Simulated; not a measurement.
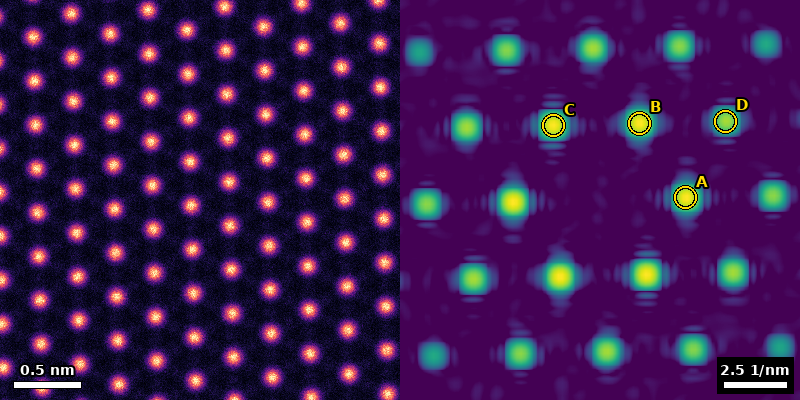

Z-contrast image of a crystal. Simulated incoherent Z contrast: every atom adds Z^1.6 spread by a probe of 0.92 Å full width; channelling and multiple scattering are left out. The display is stretched by a gamma of 0.8; percentages refer to the linear signal. Shot noise was added.

The right panel is the modulus of the image's Fourier transform on a logarithmic scale.

> Which lattice spacings do the marked spots stand for, and what angle do A and B enclose?

A: 2.9 Å, B: 2.9 Å, C: 2.8 Å, D: 1.7 Å; A and B enclose about 61°.

The crystal is BaTiO3 (P4mm, No. 99) along [111]; the spots are (-1 0 1), (0 -1 1), (1 -1 0) and (-1 -1 2). Structure: the end point of a relaxation with DFT, PAW plane waves, pbe+U.

The run behind this (10 atoms in its input) took 3 min of wall time on 2 threads of Arm Neoverse V1, with a peak memory of 0.59 GiB. The host was shared, so the time is rough. The program was a development build.
